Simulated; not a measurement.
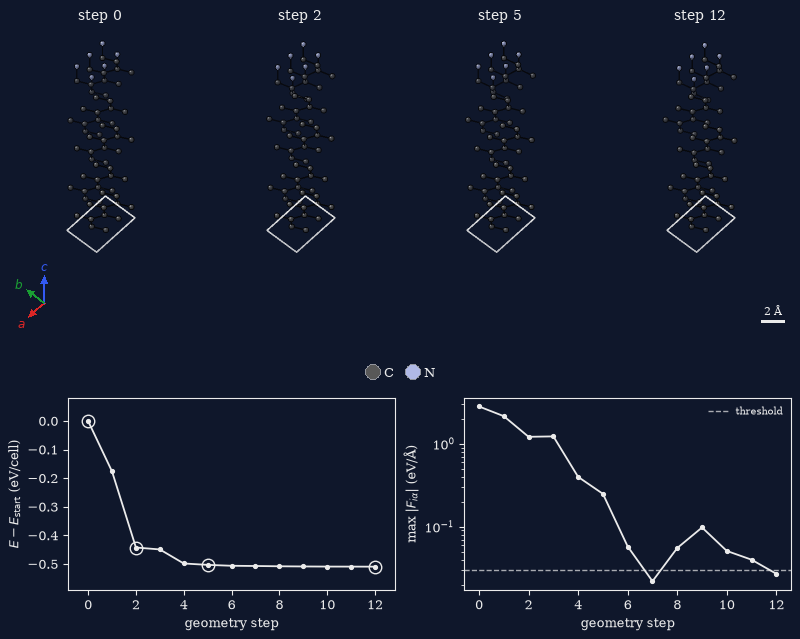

Frames of a constrained relaxation of a slab of composition C₁₀N (cut from the Fmmm phase), marked on the history of the run. Style: ball-and-stick. Shown: the 3 × 2 repeat of the cell, outlined in the plane, without the vacuum, from a free direction.

Case: N put at a top C site. The slab is the (0 0 1) face of C with N on it. 4 atoms are held fixed.

Level of theory: DFT PBE+D3(BJ), scalar-relativistic, plane waves, PAW.

Input file:
```yaml
crystal:
  lattice:
    - [2.4655379968, 0.0, 0.0]
    - [-1.2327689984, 2.1341461181, 0.0]
    - [0.0, 0.0, 32.5979680033]
  atoms:
    - { symbol: C, position: [0.0833101796, 0.1666203592, 0.2607524494] }
    - { symbol: C, position: [0.4166898204, 0.8333796408, 0.2607524494] }
    - { symbol: C, position: [0.5833101796, 0.1666203592, 0.3650391026] }
    - { symbol: C, position: [0.9166898204, 0.8333796408, 0.3650391026] }
    - { symbol: C, position: [0.0833101796, 0.1666203592, 0.4693232413] }
    - { symbol: C, position: [0.4166898204, 0.8333796408, 0.4693232413] }
    - { symbol: C, position: [0.5833101796, 0.1666203592, 0.5736098945] }
    - { symbol: C, position: [0.9166898204, 0.8333796408, 0.5736098945] }
    - { symbol: C, position: [0.0833101796, 0.1666203592, 0.6778940332] }
    - { symbol: C, position: [0.4166898204, 0.8333796408, 0.6778940332] }
    - { symbol: "N", position: [0.4166898204, 0.8333796408, 0.7232956361] }
basis:
  ecutwfc: 420
kpoints:
  mp_grid: { grid: [12, 12, 1] }
hamiltonian:
  xc: pbe
  dispersion: d3bj
scf:
  occupations: { method: gaussian, width: 0.1 }
output:
  forces: true
  eigenvalues: true
  write_density: true
  write_potential: true
  elf: true
  volumetric_format: npy
relax:
  adjacent_minimum: "off"
  f_tol: 0.03
  max_steps: 70
  constraints: [{ sites: [0, 1, 2, 3] }]
efield:
  axis: 3
  dipole_correction: true
  ramp_width: 0.04
```

Run as
```bash
dft run input.yaml --threads 1 --pin off --max-ram 2560MiB --backend cpu --events-out ev --progress --plain --runs-dir out
```

Question: Describe the path.

Answer: After 12 geometry steps the energy has fallen by 0.509 eV per cell of the calculation. The largest force component goes from 2.8 to 0.027 eV/Å. The forces were under the threshold at step 7 (counted from 0), but the run went on from there. The largest moves, 0.50 Å, are those of C7 and C8. C7 goes at 83° to the normal (−c side). Largest moves by element: C 0.50 Å, N 0.26 Å. The lattice vectors keep their values. Near-neighbour distances that change, for instance: C9–C10 1.423 → 1.458 Å, C10–N11 1.480 → 1.455 Å. Bond angles that change, for instance: C9–C10–N11 90.0° → 102.7°, C10–C9–C10 120.0° → 115.3°. Cost: 4.3 min on 1 thread of Intel(R) Xeon(R) Platinum 8488C (Sapphire Rapids), on a shared host, peak memory 0.6 GiB. From step 0 to 2: C9 moves most (0.37 Å), energy −0.442 eV per cell of the calculation. From step 2 to 5: C atoms move most (0.17 Å), energy −60.7 meV per cell of the calculation. From step 5 to 12: C atoms move most (0.27 Å), energy −6.3 meV per cell of the calculation.

Limits of the set-up: the cell has an odd number of electrons but was run without spin polarisation; the periodic images lie only 2.5 Å apart, so the values are limited by the cell's size.
